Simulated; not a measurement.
Input file:

```
crystal:
  lattice:
    - [0.0, 0.0, 3.91]
    - [-4.59, 0.0, 0.0]
    - [2.295, -5.3975, 0.0]
  atoms:
    - { symbol: Ca, position: [0.25, 0.64, 0.28] }
    - { symbol: Ca, position: [0.75, 0.36, 0.72] }
    - { symbol: Si, position: [0.25, 0.93, 0.86] }
    - { symbol: Si, position: [0.75, 0.07, 0.14] }
basis:
  ecutwfc: 420
  fft_grid_basis: typed
kpoints:
  mp_grid: { grid: [10, 8, 8] }
hamiltonian:
  xc: pbe
  pseudopotentials: { kind: paw }
scf:
  occupations: { method: gaussian, width: 0.05 }
output:
  forces: true
  stress: true
  eigenvalues: true
  bader: true
  write_density: true
  volumetric_format: npy
  elf: true
```

Command:

```sh
dft run input.yaml --threads 1 --pin off --max-ram 2560MiB --backend cpu --events-out ev --progress --plain --runs-dir out
```

The picture shows the conventional cell (a = 4.59 Å, b = 10.79 Å, c = 3.91 Å, α = 90.00°, β = 90.00°, γ = 90.00°).

Space group Cmcm.

Theory: DFT PBE, scalar-relativistic, plane waves, PAW.

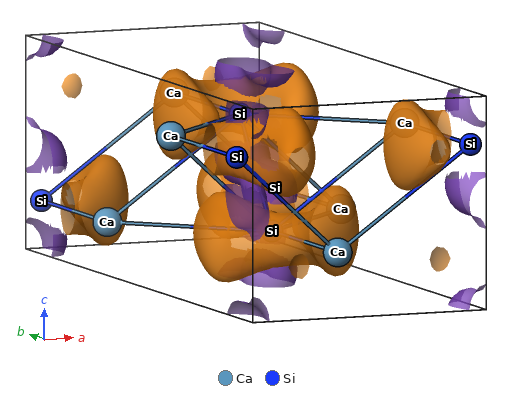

CaSi. Density of the crystal less the densities of its Ca sublattice and of the rest (Si), each computed alone with the atoms in place (the rest with spin, the Ca sublattice without): orange surfaces at +0.03 and purple ones at −0.03 e/Å³, in the conventional cell seen slightly off an axis (the regions close to the nuclei are left out). Cores are masked to 1.0 Å (Ca) and 0.8 Å (Si).

In a PAW calculation such maps are meaningful between the atoms, not at the nuclei.

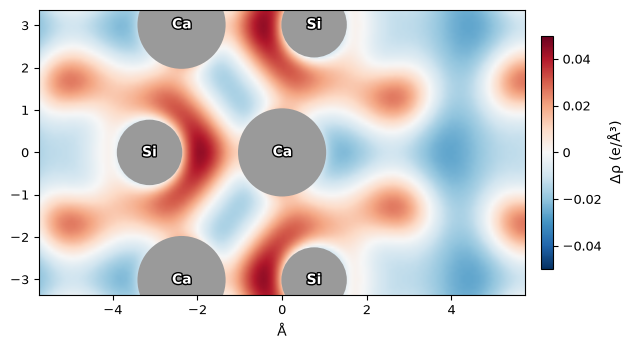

Second picture: a map on the (101) plane of the conventional cell, with grey discs over the atomic cores.

Question: How does charge move when the Ca sublattice is put in?

Answer: Over the whole cell, outside the masked cores, the largest gain, 0.06 e/Å³, lies 1.0 Å from a silicon nucleus (the plane drawn doesn't reach it), and the largest loss lies at the edge of the masked core of Si.
- About 0.4 e is rearranged for each Ca atom.
- By Bader's partition Ca carries +1.27 e, so it gives electrons to the rest. Among metals such charges hang on how the charge between the atoms is shared out.

Question: How much energy binds the Ca sublattice to the rest, with both frozen?

Answer: E(crystal) − E(Ca sublattice) − E(rest) is −3.1 eV for each Ca atom (negative: bound). The references are the frozen sublattices, not the elements, so this isn't a formation energy. A moment in a sublattice run without spin would make it less negative.

Run times: 3 timed runs behind this (inputs of 2 to 4 atoms) needed 29 to 81 s of wall time each, on one thread of Arm Neoverse N1. The hosts were shared, and the program was a development build.
